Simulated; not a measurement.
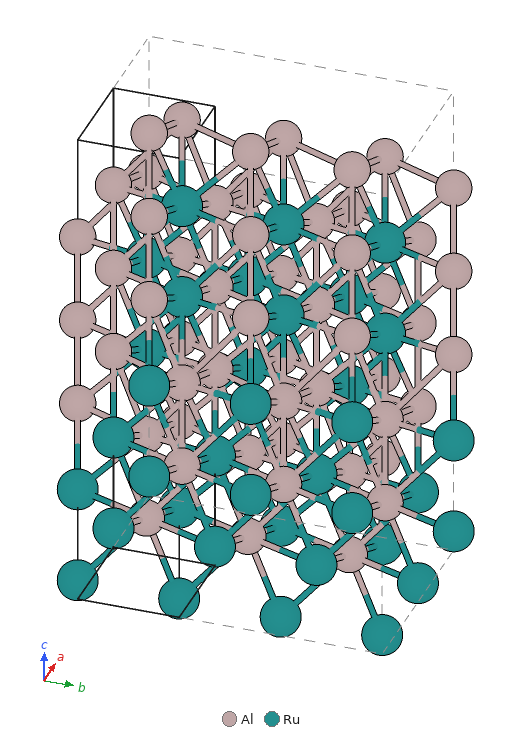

The crystal in a ball-and-stick representation, seen from a general direction. The picture spans 2×3×1 cells, one conventional unit cell being drawn with solid lines.

Al3Ru2, space group P4mm (No. 99), a = 3.08 Å, b = 3.08 Å, c = 15.27 Å, α = 90.00°, β = 90.00°, γ = 90.00°.

Level of theory: DFT r2SCAN, scalar-relativistic, plane waves, PAW. Settings were cutoff 500 eV, k-points about 0.14 Å⁻¹ apart, Gaussian smearing of 0.15 eV, no spin polarisation.

**Predict the gap.**

No gap: in this calculation bands cross the Fermi level.

**State the hydrostatic pressure.**

The computed pressure is -6.1 GPa (stretched: it would shrink). The stress isn't hydrostatic: its largest component is 8.9 GPa in size.

Provenance: a structure listed in the Materials Project. The crystal was then opened or pressed together across a cut. It was run through an electronic-structure code as a DFT input.

At this level of theory the run's own cell isn't at rest (stretched, at -6 GPa and forces up to 2.7 eV/Å), so its distances can differ from those at equilibrium, the more so the softer the solid.

Timing: the r2SCAN single point behind this (10 atoms in its input) took 58 s of wall time on 2 threads of Arm Neoverse V2, with a peak memory of 1.1 GiB. Launch command: `dft run input.yaml --threads 2 --pin off --max-ram 5120MiB --backend cpu --events-out ev --progress --plain --runs-dir out`. The host was shared, and the program was a development build.
